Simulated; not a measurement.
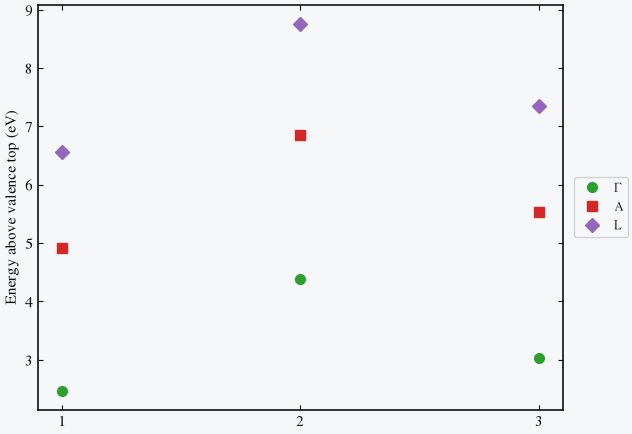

Lowest conduction level at each named k point, counted from the valence-band top at M, by several methods on one cell of ZnH2O2, space group P-3m1 (No. 164), 5 atoms in the cell, relaxed with r2SCAN+rVV10, then under +1.65 % hydrostatic strain; a = 3.227 Å, c = 4.599 Å (hexagonal axes). All runs are without spin-orbit coupling and carry no moments. The names follow the standardised cell of this lattice; in reduced coordinates of the cell that was run, A is (0, 0, 0.5), L is (0.5, 0.5, 0.5) and M is (0.5, 0.5, 0).

### Which column is which method? They are PBE, HSE06 and r2SCAN.

1 is PBE; 2 is HSE06; 3 is r2SCAN.

| method | program | Γ (eV) | A (eV) | L (eV) |
| --- | --- | --- | --- | --- |
| PBE | unnamed code | 2.46 | 4.91 | 6.56 |
| r2SCAN | unnamed code | 3.03 | 5.54 | 7.34 |
| HSE06 | unnamed code | 4.38 | 6.85 | 8.76 |

### Does HSE06 shift these levels rigidly from PBE?

The shifts are +1.92 eV at Γ, +1.94 eV at A and +2.20 eV at L, and at points that aren't plotted +2.08 eV (M), +2.41 eV (K) and +2.45 eV (H): over the named points that both runs hold, a spread of 0.53 eV on a mean of 2.17 eV, so one shift doesn't describe them.

Settings. PBE: built-in PAW set, 12×12×6 k mesh, 420 eV cutoff, Fermi-Dirac smearing of 0.02 eV. r2SCAN: built-in PAW set, 12×12×6 k mesh, 500 eV cutoff, fixed occupations. HSE06: built-in PAW set, 6×6×4 k mesh, 420 eV cutoff, fixed occupations.

The cell comes from a database of computed structures, and whether it is the stable form of this composition wasn't checked. LDA, GGA and most meta-GGA functionals understate gaps. r2SCAN and HSE06: the PAW data sets were made with another functional. HSE06: the k mesh is thin for exact exchange. The names follow the standardised cell of this lattice; in reduced coordinates of the cell that was run, M is (0.5, 0.5, 0), K is (0.333, 0.667, 0) and H is (0.333, 0.667, 0.5).

Wall times with 5 atoms in the input: PBE single point, 3.3 s; r2SCAN single point, 8.3 s; HSE06 single point, 47 s. They ran on 4 threads of Arm Neoverse V1. Launch command: `dft run input.yaml --threads 4 --pin off --max-ram 4608MiB --backend cpu --events-out ev --progress --plain --runs-dir out`. The times give a sense of scale, and aren't a controlled comparison. The hosts were shared, so the times are rough. The program was a development build.
